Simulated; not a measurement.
## Ti$_{18}$B: nudged elastic band (part 3 of 3)

The same run, continued: Ti$_{18}$B (defect cell, 19 atoms in the cell); DFT PBEsol, scalar-relativistic, plane waves, PAW, no spin polarisation; cutoff 420 eV, 4×4×4 k-mesh, Gaussian smearing of 0.1 eV. The structure derives from an entry of the Crystallography Open Database. It belongs to a series of runs on one base structure; here: climbing-image band for the jump of B by 2.51 A.

Geometry of the input (Å; fractional positions):
```
4.3507  -2.5119  -4.5910
-4.3507  -2.5119  -4.5910
0.0000  5.0237  -4.5910
Ti 0.1491  0.4674  0.1379
Ti 0.7972  0.4840  0.4832
Ti 0.5015  0.1319  0.1314
Ti 0.4724  0.4758  0.8038
Ti 0.1484  0.1378  0.4680
Ti 0.7979  0.7761  0.1404
Ti 0.7958  0.1414  0.7745
Ti 0.4720  0.8050  0.4746
Ti 0.1345  0.8061  0.8065
Ti 0.2117  0.1935  0.8654
Ti 0.8607  0.2232  0.2242
Ti 0.5388  0.8557  0.8562
Ti 0.5205  0.2032  0.5230
Ti 0.2095  0.8664  0.1925
Ti 0.8686  0.5150  0.8645
Ti 0.8682  0.8637  0.5172
Ti 0.5211  0.5244  0.2022
Ti 0.1943  0.5307  0.5300
B  -0.0295  0.0175  0.0139
```

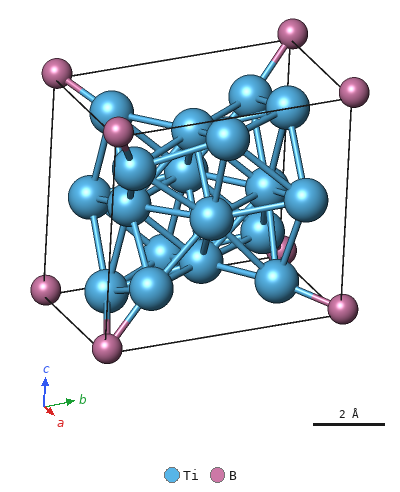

**Figure 1.** The input geometry (ball-and-stick view of the cell of the calculation, seen slightly off an axis). An atom can appear more than once, as a periodic image.

Output, continued
```
--- NEB band (7 images, 7 band iterations, 262 SCF iterations) ---
  forward barrier  = 1.159593 eV
  backward barrier = 1.159593 eV
  lagrangian_above_aufbau_ev (what the smearing adds, to first order; not taken off the barriers): saddle image -0.052080 eV, end points -0.038323 and -0.038323 eV
  climbing image's point = of an order that was not read
  energies are F+E_penalty+E_count in eV, relative to image 0
  image     s (Å)  Δ vs image 0  max|band force component| (eV/Å)
      0    0.0000      0.000000                                 —
      1    0.5869      0.154723                          8.018e-3
      2    1.1737      0.816537                          2.463e-2
  *   3    1.7603      1.159593                          3.922e-2
      4    2.3643      0.806147                          2.704e-2
      5    2.9683      0.130602                          7.117e-3
      6    3.5724      0.000000                                 —
  climbing-image geometry (image 3):
  cell:  # Å, volume = 301.0273 Å³
    - [4.3506528002, -2.5118505654, -4.5909904469]
    - [-4.3506528002, -2.5118505654, -4.5909904469]
    - [0.0, 5.0237011307, -4.5909904469]
  atoms:
    - { symbol: Ti, position: [0.14236228245640242, 0.4760142570017535, 0.1401609916207105] }
    - { symbol: Ti, position: [0.7915362985067875, 0.5025747152780566, 0.47404728275735264] }
    - { symbol: Ti, position: [0.5028954801512945, 0.15320620111298755, 0.11912352748908539] }
    - { symbol: Ti, position: [0.4669412029883158, 0.47813548512628895, 0.8059004179900412] }
    - { symbol: Ti, position: [0.16872828422705233, 0.12511823068507252, 0.47403365077569576] }
    - { symbol: Ti, position: [0.8196313295032088, 0.8363449997897499, 0.11906606226114791] }
    - { symbol: Ti, position: [0.806888366314888, 0.14098305080060203, 0.7096584001870567] }
    - { symbol: Ti, position: [0.47945420010491185, 0.8130923072892502, 0.4619758460163109] }
    - { symbol: Ti, position: [0.14443912824414712, 0.8006942495802685, 0.8058760927342691] }
    - { symbol: Ti, position: [0.16538004761637967, 0.18297466209550708, 0.8834777802847427] }
    - { symbol: Ti, position: [0.8630254417406859, 0.19667206579450713, 0.29024553117046925] }
    - { symbol: Ti, position: [0.5268621395256625, 0.8604067518700378, 0.8602345557135346] }
    - { symbol: Ti, position: [0.501548725210553, 0.21022946788153787, 0.5278410507846825] }
    - { symbol: Ti, position: [0.20223715459004482, 0.8577785789314731, 0.19583315638471147] }
    - { symbol: Ti, position: [0.8493343838949796, 0.4989272935924153, 0.8834777558759298] }
    - { symbol: Ti, position: [0.87652099847242, 0.8350712976905268, 0.527900698747855] }
    - { symbol: Ti, position: [0.5242878387767469, 0.5356525914797639, 0.19590023672628337] }
    - { symbol: Ti, position: [0.18827850643228333, 0.5218219367565907, 0.5388039145525665] }
    - { symbol: B, position: [-0.1659887474567645, 0.16668055509361002, 0.0005214359775549942] }
```

The last band as extended XYZ (Å, eV, eV/Å)
```
19
Lattice="4.3507 -2.5119 -4.5910 -4.3507 -2.5119 -4.5910 0.0000 5.0237 -4.5910" Properties=species:S:1:pos:R:3:forces:R:3 image=0 energy=-44683.08566
Ti   -1.3848   -0.8555   -3.4631    0.0024   0.0045   0.0001
Ti    1.3628   -0.7909   -8.1002   -0.0049   0.0027  -0.0028
Ti    1.6081   -0.9309   -3.5107   -0.0072   0.0039   0.0019
Ti   -0.0149    1.6561   -8.0434    0.0042  -0.0044  -0.0020
Ti    0.0461    1.6321   -3.4628   -0.0020  -0.0040  -0.0001
Ti    0.0951   -3.2482   -7.8710    0.0037  -0.0112   0.0009
Ti    2.8469    1.5369   -7.8585    0.0108   0.0033   0.0020
Ti   -1.4490   -0.8233   -8.0416    0.0058  -0.0009  -0.0021
Ti   -2.9220    1.6892   -8.0208   -0.0064   0.0034   0.0019
Ti    0.0791    3.3295   -5.8338    0.0046   0.0076  -0.0017
Ti    2.7737   -1.5964   -6.0051    0.0024  -0.0012  -0.0074
Ti   -1.3790    0.7984  -10.3331    0.0055  -0.0040  -0.0006
Ti    1.3805    0.8097   -5.7236   -0.0029  -0.0020   0.0005
Ti   -2.8578   -1.7353   -5.8235   -0.0046  -0.0067  -0.0016
Ti    1.5385    0.8675  -10.3211   -0.0060  -0.0025   0.0038
Ti    0.0196   -1.7518  -10.3252   -0.0006   0.0053   0.0038
Ti   -0.0141   -1.6101   -5.7282    0.0010   0.0034   0.0006
Ti   -1.4638    0.8413   -5.7615    0.0018  -0.0005   0.0032
B    -0.2045    0.0995   -0.0089   -0.0075   0.0033  -0.0004
19
Lattice="4.3507 -2.5119 -4.5910 -4.3507 -2.5119 -4.5910 0.0000 5.0237 -4.5910" Properties=species:S:1:pos:R:3:forces:R:3 image=1 energy=-44682.93093
Ti   -1.3708   -0.8445   -3.4863    0.0123   0.0176   0.0041
Ti    1.2787   -0.8143   -8.1219    0.0056   0.0548   0.0082
Ti    1.6680   -1.0491   -3.5648    0.0431   0.0857   0.0353
Ti   -0.0624    1.6239   -8.0441   -0.0298  -0.0483  -0.0215
Ti    0.0836    1.6499   -3.4711   -0.1418   0.0231   0.0243
Ti    0.1053   -3.3328   -7.9451    0.0827   0.1605   0.1579
Ti    2.7867    1.3951   -7.7236   -0.1120   0.2324  -0.1171
Ti   -1.4946   -0.8811   -8.0345   -0.0697   0.0573   0.0136
Ti   -2.9524    1.7303   -8.0551   -0.0863   0.0426  -0.0075
Ti    0.1054    3.3289   -5.8544    0.0821  -0.1658  -0.1591
Ti    2.7855   -1.4070   -6.0838   -0.1137  -0.2247   0.1191
Ti   -1.3710    0.8343  -10.3155    0.0141  -0.0122  -0.0051
Ti    1.2834    0.8076   -5.6828   -0.0041  -0.0526  -0.0022
Ti   -2.9509   -1.7383   -5.7480   -0.0872  -0.0446   0.0120
Ti    1.6663    1.0414  -10.2405    0.0416  -0.0901  -0.0319
Ti    0.0794   -1.6609  -10.3317   -0.1347  -0.0225  -0.0216
Ti   -0.0616   -1.6294   -5.7562   -0.0293   0.0469   0.0226
Ti   -1.4943    0.8764   -5.7625   -0.0700  -0.0586  -0.0252
B    -0.5342   -0.0007   -0.0139    0.5969  -0.0014  -0.0058
19
Lattice="4.3507 -2.5119 -4.5910 -4.3507 -2.5119 -4.5910 0.0000 5.0237 -4.5910" Properties=species:S:1:pos:R:3:forces:R:3 image=2 energy=-44682.26912
Ti   -1.4063   -0.8534   -3.4911    0.0297  -0.0007  -0.0234
Ti    1.2479   -0.8509   -8.1307   -0.0664   0.0327  -0.0333
Ti    1.6108   -1.1060   -3.5898    0.1047  -0.0960  -0.0555
Ti   -0.0691    1.6552   -8.0341   -0.0807  -0.0387  -0.0030
Ti    0.1514    1.6361   -3.4893   -0.1140  -0.0137   0.0512
Ti    0.0225   -3.4421   -8.0582    0.1340   0.2219   0.1640
Ti    2.8390    1.2389   -7.6470   -0.1540   0.1096  -0.0862
Ti   -1.4731   -0.9204   -8.0474   -0.0859   0.0119  -0.0019
Ti   -2.9206    1.6995   -8.0483   -0.1753   0.0463  -0.0222
Ti    0.0211    3.4404   -5.7434    0.1259  -0.2219  -0.1538
Ti    2.8394   -1.2537   -6.1616   -0.1580  -0.1011   0.0905
Ti   -1.4073    0.8422  -10.3099    0.0332   0.0128   0.0201
Ti    1.2563    0.8445   -5.6762   -0.0883  -0.0303   0.0479
Ti   -2.9197   -1.7050   -5.7552   -0.1767  -0.0478   0.0309
Ti    1.6110    1.1027  -10.2156    0.1040   0.0880   0.0624
Ti    0.1442   -1.6436  -10.3157   -0.1033   0.0098  -0.0477
Ti   -0.0690   -1.6600   -5.7676   -0.0811   0.0351   0.0085
Ti   -1.4728    0.9169   -5.7446   -0.0824  -0.0118  -0.0196
B    -0.9660    0.0002   -0.0103    0.8346  -0.0062  -0.0288
19
Lattice="4.3507 -2.5119 -4.5910 -4.3507 -2.5119 -4.5910 0.0000 5.0237 -4.5910" Properties=species:S:1:pos:R:3:forces:R:3 image=3 energy=-44681.92606
Ti   -1.4516   -0.8491   -3.4824    0.0021   0.0030  -0.0077
Ti    1.2572   -0.8691   -8.1176   -0.0083  -0.0149  -0.0063
Ti    1.5214   -1.0496   -3.5591   -0.0107  -0.0054   0.0104
Ti   -0.0487    1.6747   -8.0387    0.0023   0.0003  -0.0024
Ti    0.1897    1.6433   -3.5253    0.0100  -0.0162  -0.0112
Ti   -0.0727   -3.5614   -8.1492    0.0170   0.0066   0.0142
Ti    2.8971    1.1842   -7.6097    0.0089   0.0378  -0.0332
Ti   -1.4515   -0.9259   -8.0550   -0.0012   0.0057  -0.0183
Ti   -2.8551    1.6744   -8.0389   -0.0077   0.0013  -0.0019
Ti   -0.0765    3.5633   -5.6553    0.0158  -0.0082   0.0024
Ti    2.8991   -1.2037   -6.1976   -0.0007  -0.0312   0.0364
Ti   -1.4511    0.8369  -10.3183   -0.0005   0.0012  -0.0031
Ti    1.2674    0.8638   -5.6911   -0.0331   0.0116   0.0302
Ti   -2.8520   -1.6788   -5.7656   -0.0086   0.0007   0.0104
Ti    1.5245    1.0517  -10.2459   -0.0038   0.0036   0.0070
Ti    0.1803   -1.6472  -10.2815    0.0235   0.0054   0.0157
Ti   -0.0494   -1.6783   -5.7656   -0.0016  -0.0033   0.0082
Ti   -1.4511    0.9231   -5.7337   -0.0017  -0.0013  -0.0117
B    -1.4473    0.0009   -0.0056   -0.0018   0.0034  -0.0392
19
Lattice="4.3507 -2.5119 -4.5910 -4.3507 -2.5119 -4.5910 0.0000 5.0237 -4.5910" Properties=species:S:1:pos:R:3:forces:R:3 image=4 energy=-44682.27951
Ti   -1.4963   -0.8520   -3.4915   -0.0296  -0.0058  -0.0222
Ti    1.2965   -0.8745   -8.0794    0.1295  -0.0142   0.0548
Ti    1.4236   -0.9269   -3.4641   -0.1296   0.2263   0.1636
Ti    0.0194    1.7017   -8.0490    0.1705   0.0436  -0.0176
Ti    0.1996    1.6628   -3.5394    0.0693   0.0331  -0.0362
Ti   -0.1628   -3.6134   -8.1782   -0.1150  -0.1015  -0.0620
Ti    2.9611    1.2426   -7.6481    0.1610   0.1143  -0.0957
Ti   -1.4300   -0.9181   -8.0468    0.0928   0.0124  -0.0020
Ti   -2.8347    1.6551   -8.0343    0.0870  -0.0322  -0.0019
Ti   -0.1625    3.6123   -5.6264   -0.1125   0.0966   0.0657
Ti    2.9641   -1.2558   -6.1602    0.1508  -0.1032   0.0947
Ti   -1.4954    0.8437  -10.3101   -0.0309   0.0137   0.0230
Ti    1.3055    0.8681   -5.7260    0.1039   0.0121  -0.0407
Ti   -2.8330   -1.6568   -5.7672    0.0818   0.0276   0.0071
Ti    1.4260    0.9278  -10.3363   -0.1261  -0.2293  -0.1593
Ti    0.1919   -1.6660  -10.2674    0.0830  -0.0314   0.0436
Ti    0.0204   -1.7046   -5.7555    0.1696  -0.0451   0.0291
Ti   -1.4301    0.9176   -5.7454    0.0927  -0.0121  -0.0206
B    -1.9441    0.0017   -0.0107   -0.8482  -0.0048  -0.0235
19
Lattice="4.3507 -2.5119 -4.5910 -4.3507 -2.5119 -4.5910 0.0000 5.0237 -4.5910" Properties=species:S:1:pos:R:3:forces:R:3 image=5 energy=-44682.95505
Ti   -1.5322   -0.8411   -3.4852   -0.0114   0.0132   0.0044
Ti    1.3698   -0.8575   -8.0613    0.1370   0.0228   0.0197
Ti    1.3413   -0.8143   -3.3491   -0.0720   0.1472   0.1441
Ti    0.0507    1.7331   -8.0539    0.0719   0.0396  -0.0061
Ti    0.1674    1.7019   -3.5301   -0.0078   0.0520   0.0081
Ti   -0.2184   -3.5513   -8.1524   -0.0364   0.0835   0.0321
Ti    3.0149    1.4079   -7.7283    0.1019   0.2211  -0.1122
Ti   -1.4068   -0.8751   -8.0339    0.0675   0.0541   0.0129
Ti   -2.8407    1.6253   -8.0447    0.0279  -0.0388  -0.0195
Ti   -0.2160    3.5479   -5.6531   -0.0352  -0.0873  -0.0291
Ti    3.0171   -1.4155   -6.0794    0.1010  -0.2103   0.1120
Ti   -1.5320    0.8357  -10.3166   -0.0126  -0.0097  -0.0051
Ti    1.3746    0.8503   -5.7414    0.1265  -0.0211  -0.0153
Ti   -2.8410   -1.6252   -5.7554    0.0256   0.0368   0.0204
Ti    1.3418    0.8159  -10.4494   -0.0735  -0.1531  -0.1480
Ti    0.1629   -1.7030  -10.2746   -0.0010  -0.0515  -0.0043
Ti    0.0494   -1.7365   -5.7498    0.0698  -0.0409   0.0116
Ti   -1.4068    0.8757   -5.7632    0.0681  -0.0555  -0.0240
B    -2.3870    0.0026   -0.0141   -0.5471  -0.0025  -0.0019
19
Lattice="4.3507 -2.5119 -4.5910 -4.3507 -2.5119 -4.5910 0.0000 5.0237 -4.5910" Properties=species:S:1:pos:R:3:forces:R:3 image=6 energy=-44683.08566
Ti   -1.5100   -0.8560   -3.4628   -0.0024   0.0037  -0.0001
Ti    1.4018   -0.8848   -8.0541    0.0027  -0.0044   0.0001
Ti    1.3577   -0.7221   -3.2675   -0.0025  -0.0110   0.0020
Ti    0.0235    1.6859   -8.0208    0.0061   0.0039   0.0019
Ti    0.0839    1.7271   -3.5092    0.0048   0.0029  -0.0028
Ti   -0.1600   -3.4390   -8.1016    0.0070   0.0043   0.0019
Ti    2.9403    1.5418   -7.8710   -0.0116   0.0024   0.0009
Ti   -1.4587   -0.8151   -8.0434   -0.0059  -0.0014  -0.0020
Ti   -2.8889    1.6665   -8.0416   -0.0037  -0.0046  -0.0021
Ti   -0.0766    3.3708   -5.7342    0.0049  -0.0021   0.0038
Ti    3.0315   -1.6040   -6.0051   -0.0022  -0.0014  -0.0074
Ti   -1.5195    0.7950  -10.3331   -0.0062  -0.0027  -0.0006
Ti    1.4323    0.7457   -5.7301    0.0009   0.0064   0.0038
Ti   -2.8894   -1.6004   -5.7236   -0.0003   0.0035   0.0005
Ti    1.3763    0.8307  -10.4145   -0.0035   0.0073  -0.0016
Ti    0.0629   -1.6946  -10.3192    0.0024  -0.0026   0.0006
Ti   -0.0565   -1.7333   -5.8338    0.0043  -0.0078  -0.0017
Ti   -1.4399    0.8470   -5.7615   -0.0013  -0.0013   0.0032
B    -2.7120    0.1273   -0.0089    0.0066   0.0049  -0.0004
```

Results in brief

- outcome: converged
- barrier, forward: 1.160 eV
- barrier, backward: 1.160 eV
- electrons treated: 219
- hardware: 4 threads of Intel Xeon (Sapphire Rapids), 16 GiB of memory available, shared host
- wall time: 19 min (CPU time 65 min)
- peak memory: 4.4 GiB

The order of the saddle point was not checked.
